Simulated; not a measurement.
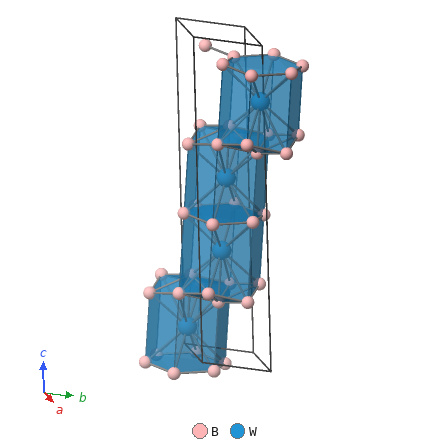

System: B₅W₂, space group R-3m (No. 166). The picture shows the cell.

Starting cell:
```xyz
14
Lattice="-1.5394 -2.6663 0.0000 1.5394 -2.6663 0.0000 0.0000 1.7775 14.1323" Properties=species:S:1:pos:R:3 pbc="T T T"
B     0.0000   -0.1051    3.0940
B     0.0000   -1.8827   10.1601
B     0.0000   -1.8827    2.3003
B     0.0000   -3.6602    9.3665
B     0.0000   -0.1051    6.1818
B     0.0000   -1.8827   13.2480
B     0.0000   -0.1051   13.3447
B     0.0000   -3.6602    6.2786
B     0.0000   -0.1051    9.7633
B     0.0000   -3.6602    2.6971
W     0.0000   -0.1051    0.7877
W     0.0000   -1.8827    7.8539
W     0.0000   -1.8827    4.6065
W     0.0000   -3.6602   11.6727
```

How it was computed, with an electronic-structure code: rigid slide of a crystal across a plane by tilting cell vector c, one fault a cell, unrelaxed, by plane-wave density functional theory with PAW datasets, free energies less that of the undisturbed cell; scalar-relativistic. Level: PBEsol, no spin polarisation.

wave cutoff 420 eV; k mesh 14×14×3; occupations Gaussian; smearing width 0.15 eV; k shift (0, 0, 0) (mesh steps); start relaxed; height of the cut 0 (fraction of cell vector c); slip vector (1, 0) (multiples of cell vectors a and b).

The points at slip 0.6, 0.7, 0.8 and 0.9 follow from computed ones by symmetry.

Describe the result: the fault energy and shear traction against slip. The slip takes the values 0.0, 0.1, 0.2, 0.3, 0.4, 0.5, 0.6, 0.7, 0.8, 0.9.

The highest fault energy among the points, the barrier to rigid slip along this vector, is 6550 mJ/m² at slip 0.5; no local minimum, hence no metastable fault, shows among the points. The shear traction goes from 0 GPa at slip 0.0 to −23 GPa at 0.9, not monotonically, with a high of 74 GPa at 0.3 and a low of −74 GPa at 0.7. The spacing at cut is 1.58 Å.

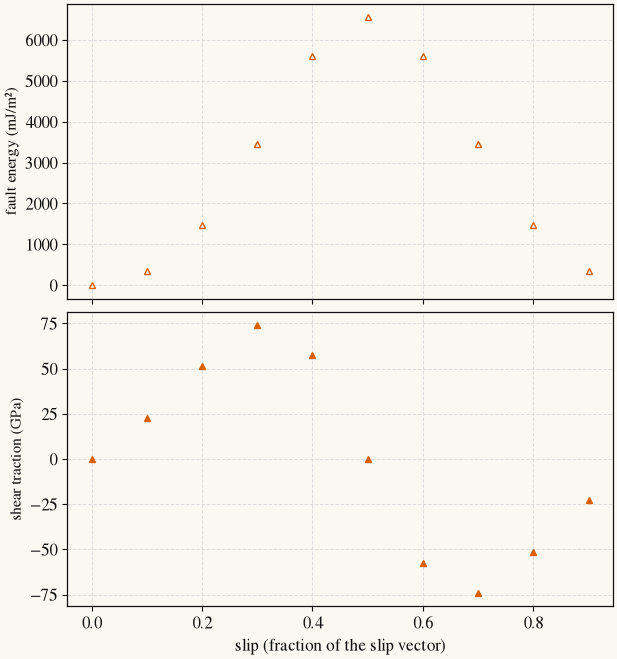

Run times: 6 of the runs behind this (PBEsol single point; inputs of 14 atoms) needed 8.8 to 36 s of wall time each (median 27 s), on 2 threads of AMD EPYC 9R45 (Zen 5). Launch command: `dft run input.yaml --threads 2 --pin off --max-ram 5120MiB --backend cpu --events-out ev --progress --plain --runs-dir out`. The hosts were shared, and the program was a development build.
